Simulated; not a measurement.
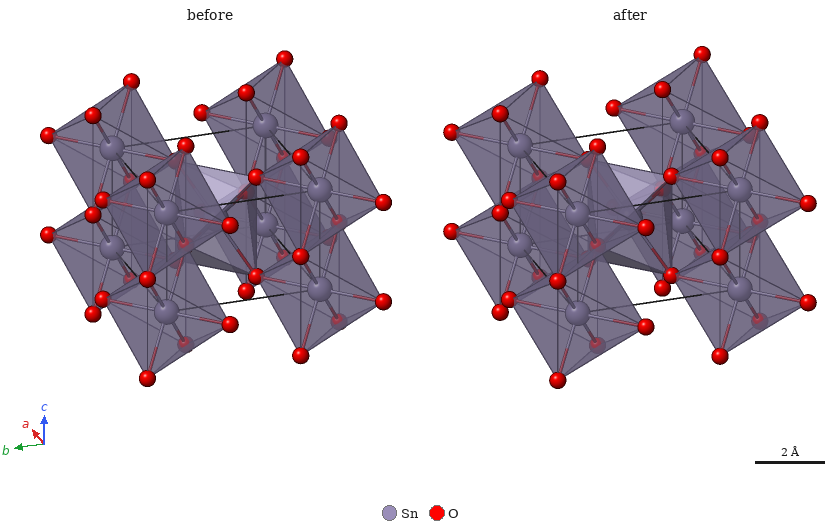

Left: a crystal of SnO2 (built on the database structure type) at its r2SCAN-relaxed geometry. Right: the same structure after one change, at the same scale. A polyhedral model of the cell of the calculation, seen from a free direction.

These are results of DFT, r2SCAN, plane waves, PAW, not measurements. Set-up: plane-wave cutoff 500 eV; k-point mesh 6 × 6 × 8; occupations fixed; no spin polarisation.

Question: Which change leads from the left to the right?

Answer: The cell is strained by 0.0 % along c and +5.9 % across it (volume +12.0 %). The atoms were relaxed with r2SCAN under that strain, and this is a single point on that geometry.

Question: What does the change do?

Answer: The energy rises by 89.0 meV per atom. The pressure goes from 0.0 to −15.3 GPa. The principal stresses (compression positive) are −12.6 GPa along c and −16.7 GPa across it. The forces stay under 0.01 eV/Å. Some distances before and after: O–Sn 2.064 → 2.094 to 2.212 Å. The space group stays P4_2/mnm (No. 136).

Cost: of two timed runs behind this (r2SCAN single point; inputs of 6 atoms), the shorter needed 8.4 s of wall time and the longer 8.7 s, on 4 threads of Arm Neoverse V2. The hosts were shared, so the times are rough. The program was a development build.
